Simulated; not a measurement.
SnSe

The calculation's input:

```
crystal:
  lattice:
    - [5.744179, 0.0, 0.0]
    - [0.0, 13.13297, 0.0]
    - [0.0, 0.0, 3.045758]
  atoms:
    - { symbol: Sn, position: [0.5, 0.370242, 0.913276] }
    - { symbol: Sn, position: [0.5, 0.629758, 0.913276] }
    - { symbol: Sn, position: [0.0, 0.870242, 0.086724] }
    - { symbol: Sn, position: [0.0, 0.129758, 0.086724] }
    - { symbol: Se, position: [0.5, 0.160812, 0.030988] }
    - { symbol: Se, position: [0.5, 0.839188, 0.030988] }
    - { symbol: Se, position: [0.0, 0.660812, 0.969012] }
    - { symbol: Se, position: [0.0, 0.339188, 0.969012] }
basis:
  ecutwfc: 500
kpoints:
  mp_grid: { grid: [6, 4, 12] }
hamiltonian:
  xc: r2scan
scf:
  occupations: { method: gaussian, width: 0.1 }
output:
  forces: true
  stress: true
  eigenvalues: true
  write_density: true
  write_potential: true
  elf: true
  volumetric_format: npy
relax:
  adjacent_minimum: "off"
  f_tol: 0.005
  max_steps: 80
  cell: { stress_tol: 0.05 }
```

Run with:

```sh
dft run input.yaml --threads 2 --pin off --max-ram 5120MiB --backend cpu --events-out ev --progress --plain --runs-dir out
```

Below, planes, directions and counts refer to the conventional cell (a = 5.80 Å, b = 12.21 Å, c = 3.04 Å, α = 90.00°, β = 90.00°, γ = 90.00°).

The fields are those of the run's last geometry, not of the input's.

Space group Cmmm (the symbol depends on the tolerance); a cell that goes back to a database of computed crystals (as listed there, or changed since), not necessarily the ambient phase.

Theory: DFT r2SCAN, scalar-relativistic, plane waves, PAW.

The density is the valence pseudo-density of a PAW calculation; it isn't the true density close to the nuclei.

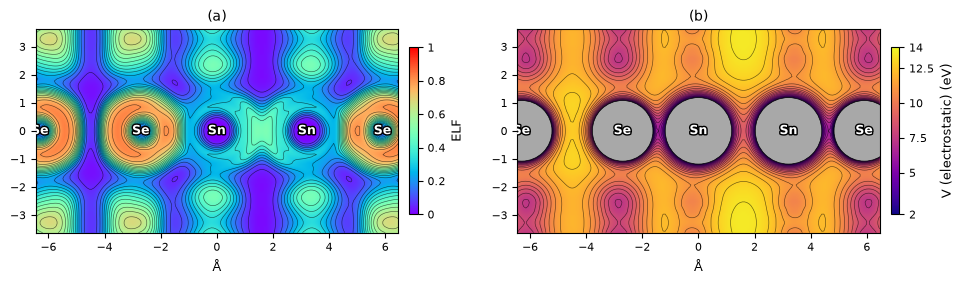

Figure 1. (a) electron localisation function; (b) electrostatic potential (local pseudopotential plus Hartree) felt by an electron on the (101) plane of the conventional cell. Grey discs cover the atomic cores in the potential map.

Interpret the plot.

The plane passes through Sn and Se nuclei. Sn–Se (2.70 Å): the ELF is about 0.60 at the midpoint. The ELF also peaks beside Se, away from the bonds: lone-pair regions. Outside the cores the potential energy rises away from the atoms and is highest about 2.3 Å from the nearest atoms; its zero is arbitrary.

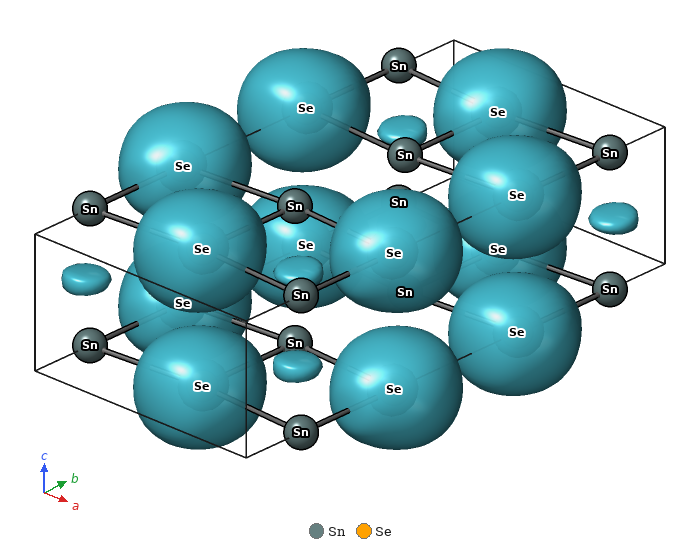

Figure 2. Isosurface of the electron localisation function at 0.6 (cyan), seen at an oblique angle. Only the valence region is drawn (cores and ρ < 0.01 e/Å³ removed). Sticks mark near contacts.

Where are the electrons localised?

At this value the surface marks out four regions on Se in which the atom's valence shell and bonds are merged and four regions wrapped around Sn (the valence shell of each), counted in one cell of 8 atoms. Regions shared between cells count once. Along the contacts the grid gives the following. Sn–Se (2.91 Å): the ELF is about 0.45 at the midpoint and 0.25 at its lowest between the atoms.

Does the calculation make it a metal, or give it a gap?

It is metallic or semimetallic at this level of theory: no gap opens.
